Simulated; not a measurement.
**SnP (I4mm): the equilibrium volume**

At what volume is SnP (I4mm) free of pressure?

Method: DFT PBE, scalar-relativistic, plane waves, PAW.

**1. The system as given**

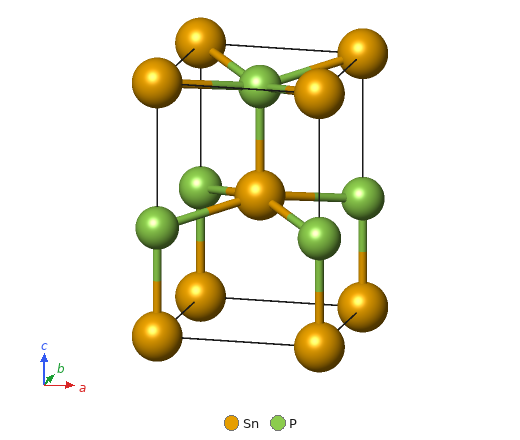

The starting structure, seen slightly off an axis (tin amber, phosphorus green). Atoms on the faces are drawn again on the opposite ones. The cell drawn here is the conventional one.

As a file:

```cif
data_structure
_symmetry_space_group_name_H-M 'P 1'
_symmetry_Int_Tables_number 1
_cell_length_a 4.0417
_cell_length_b 4.0417
_cell_length_c 4.0417
_cell_angle_alpha 123.216
_cell_angle_beta 123.216
_cell_angle_gamma 84.515
_cell_volume 44.20
loop_
_atom_site_label
_atom_site_type_symbol
_atom_site_fract_x
_atom_site_fract_y
_atom_site_fract_z
_atom_site_occupancy
Sn1 Sn 0.00000 0.00000 0.00000 1
P1 P 0.42800 0.42800 0.00000 1
```

**2. Full relaxation**

File input.yaml:

```yaml
crystal:
  lattice:
    - [-1.9218638341, 1.9218638341, 2.9914053884]
    - [1.9218638341, -1.9218638341, 2.9914053884]
    - [1.9218638341, 1.9218638341, -2.9914053884]
  atoms:
    - { symbol: Sn, position: [0.0, 0.0, 0.0] }
    - { symbol: P, position: [0.428, 0.428, 0.0] }
basis:
  ecutwfc: 420
  ecutrho_ratio: 4
kpoints:
  mp_grid: { grid: [12, 12, 12] }
hamiltonian:
  xc: pbe
scf:
  occupations: { method: gaussian, width: 0.05 }
output:
  forces: true
  stress: true
  eigenvalues: true
relax:
  f_tol: 0.01
  max_steps: 60
  cell: { stress_tol: 0.04 }
```

Command:

```bash
dft run input.yaml --threads 8 --pin off --max-ram 15360MiB --backend cpu --events-out ev --progress --plain --runs-dir out
```

What it wrote, cut to the lines that bear on the results:

```text
Warning: RAYON_NUM_THREADS=8 ignored (pool sized by the plan → 8); use --threads N
[...]
Pseudopotentials: kind: paw
Pseudopotential: Sn, paw, valence charge 14, recommended cutoff 420 eV (normal), Sn.paw
Pseudopotential: P, paw, valence charge 5, recommended cutoff 420 eV (normal), P.paw
Functional definition: PBE
[...]
Crystal: 2 atoms, lattice volume = 44.196 Å³
Basis set: ecut = 420 eV, 869 PW (Γ), exchange–correlation on 60×60×60 points (8 copies of the dense FFT grid, shifted against one another)
Bands: 14, of which v1, the nominal top of the filled ones, is band 10 counted from 1 (9 counted from 0)
Symmetry: 8 space group operations
Space group: I4mm (ITA 107), of the structure as read, at distance tolerance 3.5e-5 Å
k-points: 163 of 1728 (time reversal used)
[...]
SCF iter   1: F=—  HF=-6779.921285 eV  |F-HF|=—  |Δ(HF+E_count)|=         —  Δρ=1.72e-3  dr2=1.32e-3  ethr=1.77e-3  ⟨swp⟩=6.3  Hψ=14610  notcnv=0
[...]
relax step   1: F+E_penalty+E_count = -6779.92060983 eV  Δ(F+E_penalty+E_count) = +0.000e0 eV  max|allowed force component| = 3.629e-1 eV/Å  Δτ_max = 0.0000 Å  P = +2.369 GPa  Ω = 44.196 Å³  (6 SCF iters, dr2 threshold 1.00e-7 eV, accepted)
[...]
relax step   5: F+E_penalty+E_count = -6779.93817127 eV  Δ(F+E_penalty+E_count) = -3.435e-4 eV  max|allowed force component| = 5.019e-4 eV/Å  Δτ_max = 0.0000 Å  P = +0.003 GPa  Ω = 45.498 Å³  stress off target by 7.45e-3 GPa  SCF on the basis re-selected at this cell (its energy is not [...]
SCF converged after 6 iterations
Free energy (F): -6779.938171 eV
[...]
E sigma→0 (E₀):  -6779.937682 eV
Entropy (-TS):   -0.000979 eV (-0.489 meV/atom)
Fermi energy:    9.502456 eV
[...]
--- Forces (eV/Å), atoms counted from 1 ---
  atom   1  Sn    -0.00000000     0.00000000     0.00050181
  atom   2  P      0.00000000     0.00000000    -0.00050190
[...]
--- Stress (GPa, compression-positive) ---
        0.007447       0.000000      -0.000000
        0.000000       0.007447      -0.000000
       -0.000000       0.000000      -0.005296
  P = ⅓ Tr σ = 0.0032 GPa (0.032 kbar)
--- Band table (eV; the first three rows and the last of 163) ---
  k-point 0: bands = ["-12.0621", "-12.0558", "-12.0444", "-12.0355", "-12.0355", "-3.4069", "7.4059", "8.0196", "8.0196", "8.5239", "13.3499", "14.2553", "14.2553", "14.7629"]
[...]
--- Relaxed structure (4 steps of the walk, 4 accepted, 1 SCFs on fresh bases) ---
  F+E_penalty+E_count = -6779.93817127 eV   max|allowed force component| = 5.019e-4 eV/Å   (the final SCF, on the basis selected at the relaxed cell)
  cell:  # Å, volume = 45.4975 Å³
    - [-1.932694205139929, 1.932694205139929, 3.045100767522174]
    - [1.932694205139929, -1.932694205139929, 3.045100767522174]
    - [1.932694205139929, 1.932694205139929, -3.045100767522174]
  atoms:
    - { symbol: Sn, position: [-0.0023678851759183586, -0.0023678851759183586, -1.5470050858045958e-35] }
    - { symbol: P, position: [0.4303678851759183, 0.4303678851759183, -1.7166478712326976e-33] }
```

Run time: 4.4 s. Hardware: 8 threads of Intel Xeon 6975P-C (Granite Rapids), shared host; peak memory 0.58 GiB.

The steps of the relaxation:

```csv
step,energy from step 1 (meV/atom),largest force component (eV/Å),pressure (GPa),volume (Å³/atom)
1,0.0,0.363,2.37,22.098
2,-7.6,0.025,-0.91,23.066
3,-8.6,0.003,-0.05,22.772
4,-8.6,0.000,0.00,22.749
5,-8.8,0.001,0.00,22.749
```

Step 1 is the start. Step 5 repeats the geometry before it on a plane-wave basis chosen anew for the final cell, which shifts the energy by -0.2 meV/atom.

This gives: volume 22.749 Å³/atom, pressure 0.00 GPa, metallic.

**3. The cell, before and after**

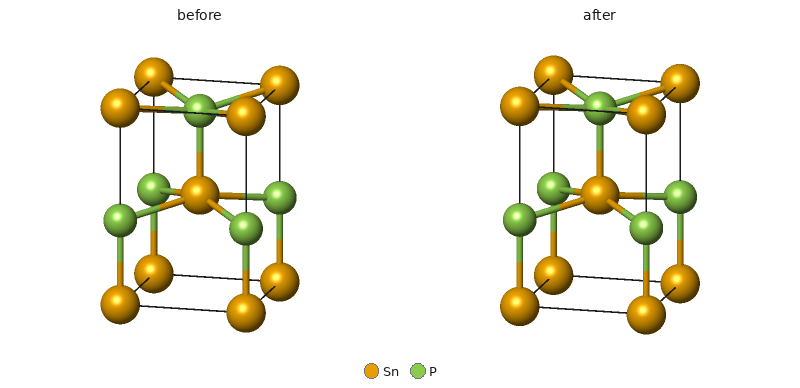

The structure before (left) and after (right), at one scale. Drawn in the start's conventional cell.

How the cell compares, before and after:

| cell as typed | before | after | change |
| --- | --- | --- | --- |
| a (Å) | 4.042 | 4.092 | +1.2 % |
| b (Å) | 4.042 | 4.092 | +1.2 % |
| c (Å) | 4.042 | 4.092 | +1.2 % |
| α (°) | 123.22 | 123.63 | +0.41° |
| β (°) | 123.22 | 123.63 | +0.41° |
| γ (°) | 84.52 | 83.82 | -0.69° |
| volume (Å³/atom) | 22.098 | 22.749 | +2.9 % |
| shortest distance (Å) | 2.561 | 2.635 | +2.9 % |
| space group | I4mm | I4mm | same |

**4. What came out**

```
         quantity                                                                      value
           volume                                                             22.749 Å³/atom
         pressure                                                                   0.00 GPa
conventional cell  a = 3.865 Å, b = 3.865 Å, c = 6.090 Å, α = 90.00°, β = 90.00°, γ = 90.00°
  gap on the mesh                                                               none (metal)
```

Over the one relaxation shown the cell moved from 22.10 to 22.75 Å³/atom, a change of +2.9 %, where the pressure is zero within 0.01 GPa. Spin–orbit coupling is left out, though the cell holds Sn; it can open a gap where p bands cross.
